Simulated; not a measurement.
The input:

```
crystal:
  lattice:
    - [3.7372, 0.0, 0.0]
    - [0.0, 3.7372, 0.0]
    - [0.0, 0.0, 3.7372]
  atoms:
    - { symbol: Ag, position: [0.0, 0.0, 0.0] }
    - { symbol: La, position: [0.5, 0.5, 0.5] }
  symmetry: { tolerance: 0.0003 }
kpoints:
  mp_grid: { grid: [9, 9, 9], shift: [0, 0, 0] }
  band_path:
    path:
      - [0.0, 0.0, 0.0]
      - [0.0, 0.5, 0.0]
      - [0.5, 0.5, 0.0]
      - [0.0, 0.0, 0.0]
      - [0.5, 0.5, 0.5]
      - [0.0, 0.5, 0.0]
      - [0.5, 0.5, 0.5]
      - [0.5, 0.5, 0.0]
    npoints: 20
magnetization:
  spin_polarized: false
scf:
  occupations: { method: fermi_dirac }
  lower_state_search: "off"
  max_iter: 200
hamiltonian:
  pseudopotentials: { kind: paw }
  xc: r2scan
basis:
  ecutwfc: 500
  fft_grid_basis: typed
output:
  forces: true
  stress: true
  eigenvalues: true
  bader: true
  populations: true
  elf: true
  write_potential: true
  volumetric_format: npy
  dos:
    e_range: [-12, 8]
    de: 0.05
    projected: { site_lists: { Ag: [Ag], La: [La] } }
  write_density: true
checkpoint:
  read: saved_state
```

Launched with:
```bash
dft run input.yaml --threads 1 --pin off --max-ram 2560MiB --backend cpu --events-out ev --progress --plain --runs-dir out
```

What does the calculation give for the electronic structure? The path is Γ–X–M–Γ–R–X–R–M.

A metal: 2 bands cross the Fermi level along this path. Bands cross the Fermi level on every line of the path. At Γ the nearest levels lie 5.07 eV below and 0.28 eV above the Fermi level.

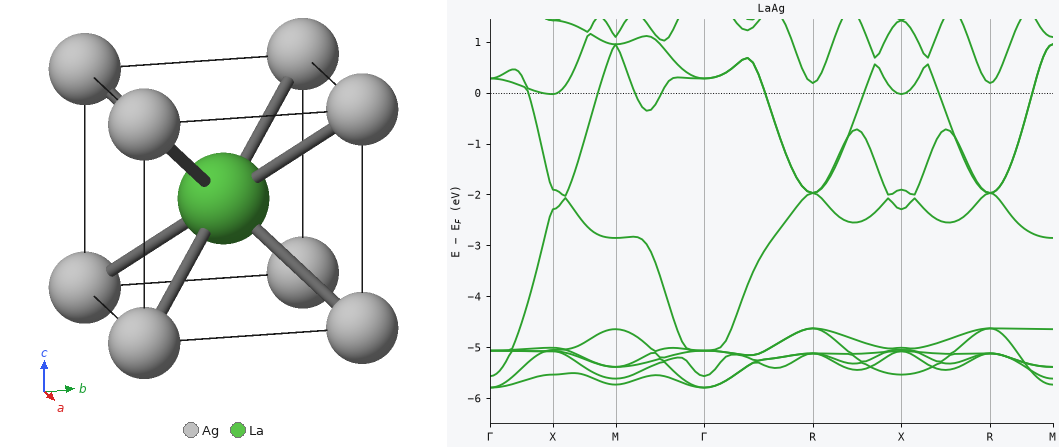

Band structure, beside the structure. Energies are counted from the Fermi level. The path runs straight from each named point to the next.

Cost: the run behind this (2 atoms in its input) took 33 s on one thread of Arm Neoverse N1, with a peak memory of 0.52 GiB. The host was shared with other jobs. The program was a development build.
